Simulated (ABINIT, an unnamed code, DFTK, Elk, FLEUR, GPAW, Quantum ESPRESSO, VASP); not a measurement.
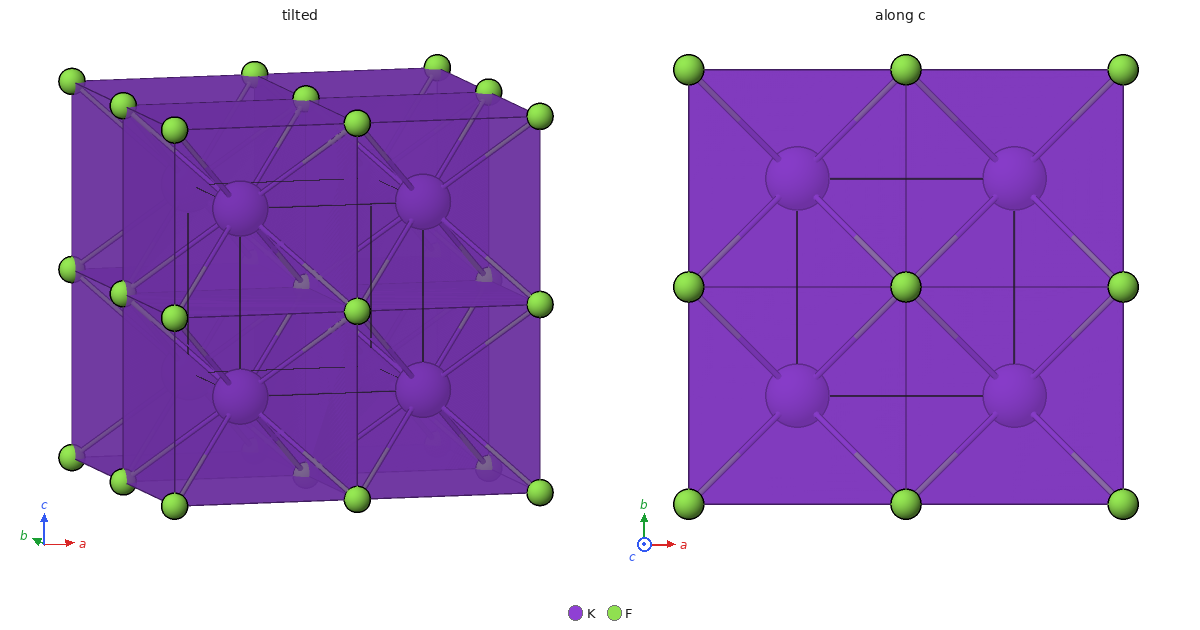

KF, caesium chloride (CsCl, B2) type, space group Pm-3m (No. 221), a = 3.259 Å, b = 3.259 Å, c = 3.259 Å, α = 90.00°, β = 90.00°, γ = 90.00° (17.31 Å³/atom). A polyhedral picture of a crystal structure, seen slightly off an axis and along the c axis. The conventional unit cell is outlined; an atom on or near a face, edge or corner is repeated at each equivalent position. A few atoms beyond the faces are included. The cell is a structure listed in the Materials Project. Other forms of this composition are known.

The cell was scaled uniformly, at fixed shape and fractional positions, in eight programs or potential sets. Alike in all runs: functional PBE; k mesh 8 × 8 × 8 on the run's cell of 2 atoms; occupations fermi-dirac, width 0.05 eV; no spin polarisation; no spin-orbit coupling.

Energies from Quantum ESPRESSO (SSSP 1.3 efficiency):

```tsv
volume (Å³/atom)	E − E(lowest point) (meV/atom)
16.268	7.13
16.614	3.02
16.960	0.71
17.306	0.00
17.652	0.71
17.999	2.68
18.345	5.78
```

Fit a third-order Birch-Murnaghan equation of state to these points.

V0 = 17.30 Å³/atom (a0 = 3.259 Å), B0 = 32.9 GPa and B0′ = 4.8. V0 lies 0.0 % below the volume of the cell as given.

The same fit in all programs:

| program | V0 (Å³/atom) | a0 (Å) | B0 (GPa) | B0′ |
| --- | --- | --- | --- | --- |
| Quantum ESPRESSO (SSSP 1.3 efficiency) | 17.30 | 3.259 | 32.9 | 4.8 |
| VASP (PBE potentials, release 64 K_sv, F) | 17.42 | 3.266 | 32.9 | 4.8 |
| GPAW (PAW data 1.2.1) | 17.30 | 3.258 | 32.4 | 5.7 |
| ABINIT (JTH PAW PBE v2.0) | 17.40 | 3.265 | 32.8 | 4.7 |
| DFTK (PseudoDojo 0.4.1 standard) | 17.26 | 3.256 | 33.0 | 4.8 |
| unnamed-code LAPW (all-electron) | 17.30 | 3.259 | 32.9 | 4.8 |
| Elk (all-electron) | ? | ? | ? | ? |
| FLEUR (all-electron) | 17.29 | 3.258 | 32.5 | 4.9 |

What does Elk (all-electron) give?

V0 = 17.30 Å³/atom, a0 = 3.259 Å, B0 = 32.9 GPa and B0′ = 4.8. The other rows span 17.26 to 17.42 Å³/atom and 32.4 to 33.0 GPa.

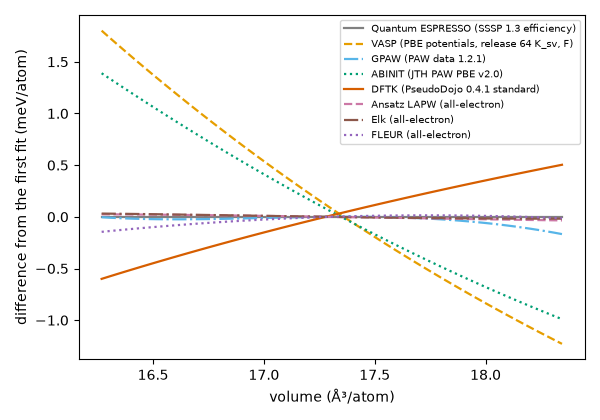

Each fitted curve, counted from its own minimum, less that of Quantum ESPRESSO (SSSP 1.3 efficiency). With one functional throughout, the spread comes from potentials, basis sets and numerical settings; B0′ is uncertain by a few tenths over so narrow a range. That of GPAW (PAW data 1.2.1) lies further off, for reasons not traced.

Wall times with 2 atoms in the input: PBE equation of state in the unnamed code, 36 s on one thread. The hosts were shared, so the times are rough. The unnamed code was a development build. Quantum ESPRESSO was version 7.5.
